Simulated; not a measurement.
# Two runs on GaP

System: GaP (Cm, 4 atoms in the cell).
Method of the first run: DFT LDA, scalar-relativistic, plane waves, PAW, no spin polarisation.

The structure derives from a Materials Project entry. Text and figures count atoms from 1; the logs count them from 0 in places.

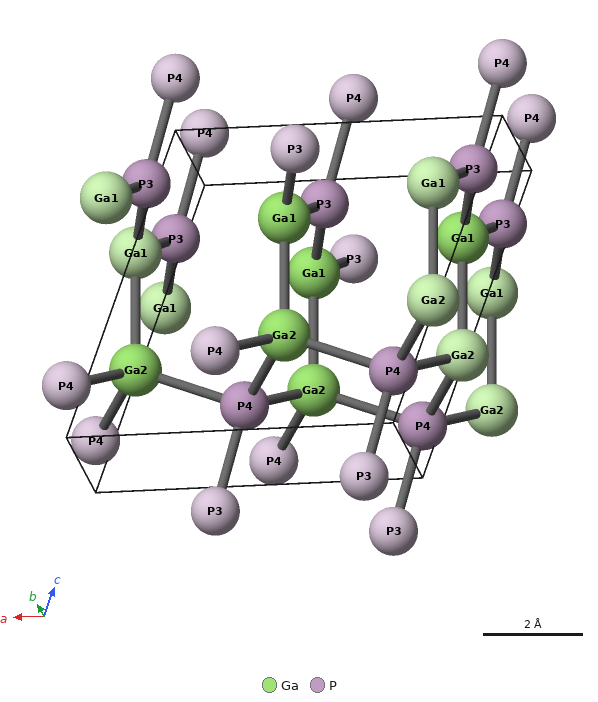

The structure (ball-and-stick view of the cell 2 times as large as that of the calculation, set on its symmetry axes, seen at an oblique angle; neighbours outside the cell are drawn fainter; atoms are numbered from 1 in the order of the input).

Input file, the first run:
```yaml
crystal:
  lattice:
    - [1.9430151755, 1.1218003346, 6.4308101003]
    - [-1.9430151755, 1.1218003346, 6.4308101003]
    - [0.0, -2.2436006692, 6.4308101003]
  atoms:
    - { symbol: Ga, position: [0.435372, 0.435372, 0.435372] }
    - { symbol: Ga, position: [0.564628, 0.564628, 0.564628] }
    - { symbol: P, position: [-0.031753423, -0.031753423, 0.2356738461] }
    - { symbol: P, position: [0.942611, 0.942611, 0.942611] }
basis:
  ecutwfc: 420
kpoints:
  mp_grid: { grid: [12, 12, 12] }
hamiltonian:
  xc: lda
scf:
  occupations: { method: gaussian, width: 0.05 }
output:
  forces: true
  stress: true
  eigenvalues: true
```

Launched with:
```bash
dft run input.yaml --threads 1 --pin off --max-ram 2560MiB --backend cpu --events-out ev --progress --plain --runs-dir out
```

Hardware: 1 thread of Intel Xeon @ 2.70GHz, 189 GiB of memory available, shared host.

Output, shortened to warnings, some set-up lines, iterations and results (the first run):
```
Basis set: ecut = 420 eV, 1677 PW (Γ), FFT grids on a1−a3, a2−a3, a3
Symmetry: 2 space group operations
k-points: 476 of 1728 (time reversal used)
Initial density: superposition of atomic densities (neutral atoms: chi_scale 0, normalization atom), corrected by the library's trained network
[...]
SCF iter   1: F=—  HF=-8866.045083 eV  |F-HF|=—  |Δ(HF+E_count)|=         —  Δρ=6.13e-3  dr2=5.90e-2  ethr=1.77e-3  ⟨swp⟩=6.4  Hψ=52021  notcnv=0
SCF iter   2: F=—  HF=-8866.035054 eV  |F-HF|=—  |Δ(HF+E_count)|=   1.00e-2  Δρ=3.29e-3  dr2=2.07e-2  ethr=1.64e-4  ⟨swp⟩=2.0  Hψ=16589  notcnv=0
SCF iter   3: F=—  HF=-8866.030546 eV  |F-HF|=—  |Δ(HF+E_count)|=   4.51e-3  Δρ=8.44e-4  dr2=9.39e-4  ethr=5.75e-5  ⟨swp⟩=2.2  Hψ=15285  notcnv=0
SCF iter   4: F=—  HF=-8866.030078 eV  |F-HF|=—  |Δ(HF+E_count)|=   4.68e-4  Δρ=4.41e-4  dr2=4.07e-4  ethr=2.61e-6  ⟨swp⟩=2.0  Hψ=18413  notcnv=0
SCF iter   5: F=—  HF=-8866.029992 eV  |F-HF|=—  |Δ(HF+E_count)|=   8.68e-5  Δρ=1.62e-4  dr2=6.57e-5  ethr=1.13e-6  ⟨swp⟩=2.0  Hψ=19164  notcnv=0
SCF iter   6: F=—  HF=-8866.029979 eV  |F-HF|=—  |Δ(HF+E_count)|=   1.30e-5  Δρ=4.95e-5  dr2=7.81e-6  ethr=1.82e-7  ⟨swp⟩=2.4  Hψ=13929  notcnv=0
SCF iter   7: F=—  HF=-8866.029978 eV  |F-HF|=—  |Δ(HF+E_count)|=   4.70e-7  Δρ=4.24e-5  dr2=1.39e-6  ethr=2.17e-8  ⟨swp⟩=2.0  Hψ=19493  notcnv=0
SCF iter   8: F=—  HF=-8866.029977 eV  |F-HF|=—  |Δ(HF+E_count)|=   7.79e-7  Δρ=1.43e-5  dr2=2.21e-7  ethr=3.87e-9  ⟨swp⟩=2.0  Hψ=19319  notcnv=0
SCF iter   9: F=-8866.029977 eV  HF=-8866.029977 eV  |F-HF|=8.21e-9  |Δ(HF+E_count)|=   8.43e-8  Δρ=4.32e-6  dr2=2.61e-8  ethr=2.78e-10  ⟨swp⟩=6.4  Hψ=49929  notcnv=0
SCF 1 converged in 9 iterations: F = -8866.029977 eV  dr2 = 2.61e-8
SCF converged after 9 iterations
Free energy (F): -8866.029977 eV
Harris-Foulkes:  -8866.029977 eV  (|F-HF|=8.21e-9)
Internal energy: -8866.029553 eV  (E = F + TS)
E sigma→0 (E₀):  -8866.029765 eV
Entropy (-TS):   -0.000425 eV (-0.106 meV/atom)
Fermi energy:    7.163000 eV
--- Per-component energies (eV) ---
  E_band       = -143.726238
  E_kinetic    = 372.439587
  E_local      = -4544.594897  (includes V_loc(G=0)·N_el)
  E_nonlocal   = 921.682623
  E_hartree    = 2092.739784
  E_xc         = -259.828626
  E_vxc        = -238.662053  (∫ρ·V_xc dr)
  E_paw        = -4903.212569  (= ΣΔE_a)
  E_vpaw       = -840.067609  (= ΣTr[D̂ρ^β])
  E_aug_tail   = -0.000236  (compensation charges beyond the density's cutoff)
  E_ewald      = -2548.946882
  E_core_change = 3.691663  (= ΣΔE_core)
  E_smearing   = -0.000425  (= −TS)
  E_closure    = 0.000000  (closes the sum)
  Σ components = -8866.029977   (vs F -8866.029977, Δ=0.00e0)
--- Forces (eV/Å), atoms counted from 1 ---
  atom   1  Ga    -0.00000000    -1.55105416     1.31135421
  atom   2  Ga     0.00000000     0.10649935     0.03120853
  atom   3  P      0.00000000     2.05800169    -1.62051729
  atom   4  P     -0.00000000    -0.61345721     0.27796563
  max |Σ_I F_I| component: 1.11e-5 eV/Å
--- Stress (GPa, compression-positive) ---
        2.529275      -0.000000       0.000000
       -0.000000      -5.111353       0.085471
        0.000000       0.085471      -4.550639
  P = ⅓ Tr σ = -2.3776 GPa (-23.776 kbar)
```

The second run used a changed input.

The two runs side by side:

| quantity | the first run | the second run |
| --- | --- | --- |
| outcome | converged | converged |
| free energy per atom (eV) | −2216.5075 | −2216.0772 |
| gap on the mesh (eV) | 0.00 | 0.00 |
| pressure (GPa) | −2.38 | 2.99 |
| largest force (eV/Å) | 2.619 | 4.299 |
| SCF iterations | 9 | 9 |
| irreducible k-points | 476 | 476 |
| plane waves at Γ | 1677 | 1677 |
| wall time (shared host) | 78 s | 81 s |

What was changed in the input?

The change (lines with − go, lines with + come):
```diff
-    - { symbol: P, position: [-0.031753423, -0.031753423, 0.2356738461] }
+    - { symbol: P, position: [-0.0006531422, -0.0006531422, 0.2667741269] }
```

With the same functional and potentials, the second run lies 430.3 meV per atom higher. The pressure goes from −2.38 to 2.99 GPa. The largest force goes from 2.619 to 4.299 eV/Å. The number of SCF iterations is the same.

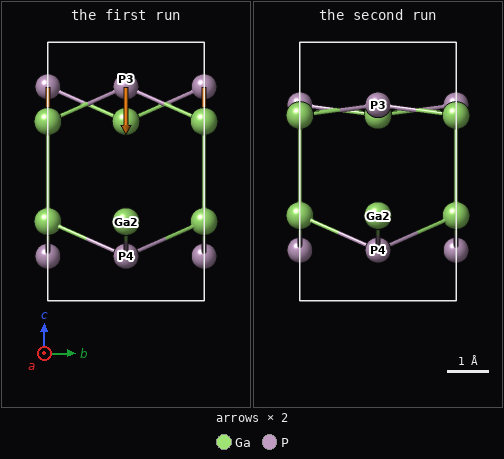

The two input geometries at one scale (ball-and-stick view of the cell 2 times as large as that of the calculation, set on its symmetry axes, along the a axis). The orange arrows on the first give the shifts of the atoms relative to the cell, magnified 2 times. The largest move is that of a P atom, 0.60 Å. Ga stays in place. The lattice vectors keep their values. Among the contacts that change: P–P 2.294 → 2.878 Å, Ga–P 2.189 → 2.029 Å.

Output, shortened to warnings, some set-up lines, iterations and results (the second run):
```
Basis set: ecut = 420 eV, 1677 PW (Γ), FFT grids on a1−a3, a2−a3, a3
Symmetry: 2 space group operations
k-points: 476 of 1728 (time reversal used)
Initial density: superposition of atomic densities (neutral atoms: chi_scale 0, normalization atom), corrected by the library's trained network
[...]
SCF iter   1: F=—  HF=-8864.325331 eV  |F-HF|=—  |Δ(HF+E_count)|=         —  Δρ=6.83e-3  dr2=5.35e-2  ethr=1.77e-3  ⟨swp⟩=6.6  Hψ=52951  notcnv=0
SCF iter   2: F=—  HF=-8864.313410 eV  |F-HF|=—  |Δ(HF+E_count)|=   1.19e-2  Δρ=3.56e-3  dr2=1.64e-2  ethr=1.49e-4  ⟨swp⟩=2.1  Hψ=17987  notcnv=0  defer=4
SCF iter   3: F=—  HF=-8864.309592 eV  |F-HF|=—  |Δ(HF+E_count)|=   3.82e-3  Δρ=1.17e-3  dr2=1.26e-3  ethr=4.57e-5  ⟨swp⟩=2.0  Hψ=20875  notcnv=0  defer=4
SCF iter   4: F=—  HF=-8864.308795 eV  |F-HF|=—  |Δ(HF+E_count)|=   7.97e-4  Δρ=4.64e-4  dr2=4.23e-4  ethr=3.49e-6  ⟨swp⟩=2.0  Hψ=18210  notcnv=0  defer=4
SCF iter   5: F=—  HF=-8864.308716 eV  |F-HF|=—  |Δ(HF+E_count)|=   7.93e-5  Δρ=1.61e-4  dr2=8.81e-5  ethr=1.18e-6  ⟨swp⟩=2.5  Hψ=19143  notcnv=0  defer=4
SCF iter   6: F=—  HF=-8864.308697 eV  |F-HF|=—  |Δ(HF+E_count)|=   1.95e-5  Δρ=5.75e-5  dr2=1.28e-5  ethr=2.45e-7  ⟨swp⟩=2.5  Hψ=14047  notcnv=0  defer=10
SCF iter   7: F=—  HF=-8864.308695 eV  |F-HF|=—  |Δ(HF+E_count)|=   2.10e-6  Δρ=4.72e-5  dr2=2.04e-6  ethr=3.55e-8  ⟨swp⟩=2.0  Hψ=17158  notcnv=0  defer=11
SCF iter   8: F=—  HF=-8864.308693 eV  |F-HF|=—  |Δ(HF+E_count)|=   1.18e-6  Δρ=1.74e-5  dr2=3.60e-7  ethr=5.66e-9  ⟨swp⟩=2.0  Hψ=19571  notcnv=0  defer=11
SCF iter   9: F=-8864.308693 eV  HF=-8864.308693 eV  |F-HF|=2.03e-8  |Δ(HF+E_count)|=   1.37e-7  Δρ=5.38e-6  dr2=5.44e-8  ethr=2.78e-10  ⟨swp⟩=7.0  Hψ=50548  notcnv=0
SCF 1 converged in 9 iterations: F = -8864.308693 eV  dr2 = 5.44e-8
SCF converged after 9 iterations
Free energy (F): -8864.308693 eV
Harris-Foulkes:  -8864.308693 eV  (|F-HF|=2.03e-8)
Internal energy: -8864.307573 eV  (E = F + TS)
E sigma→0 (E₀):  -8864.308133 eV
Entropy (-TS):   -0.001120 eV (-0.280 meV/atom)
Fermi energy:    6.642490 eV
--- Per-component energies (eV) ---
  E_band       = -151.322048
  E_kinetic    = 373.194338
  E_local      = -4652.127068  (includes V_loc(G=0)·N_el)
  E_nonlocal   = 921.857541
  E_hartree    = 2141.154849
  E_xc         = -260.221248
  E_vxc        = -239.061048  (∫ρ·V_xc dr)
  E_paw        = -4901.875339  (= ΣΔE_a)
  E_vpaw       = -837.493882  (= ΣTr[D̂ρ^β])
  E_aug_tail   = -0.000235  (compensation charges beyond the density's cutoff)
  E_ewald      = -2489.982075
  E_core_change = 3.691663  (= ΣΔE_core)
  E_smearing   = -0.001120  (= −TS)
  E_closure    = -0.000000  (closes the sum)
  Σ components = -8864.308693   (vs F -8864.308693, Δ=0.00e0)
--- Forces (eV/Å), atoms counted from 1 ---
  atom   1  Ga    -0.00000000    -3.22276877     1.38145573
  atom   2  Ga    -0.00000000     0.05092083     1.07743168
  atom   3  P      0.00000000     3.45072410    -2.56434851
  atom   4  P     -0.00000000    -0.27889275     0.10552075
  max |Σ_I F_I| component: 5.97e-5 eV/Å
--- Stress (GPa, compression-positive) ---
       18.139182       0.000000      -0.000000
        0.000000      -4.741012      -0.445782
       -0.000000      -0.445782      -4.419723
  P = ⅓ Tr σ = 2.9928 GPa (29.928 kbar)
```
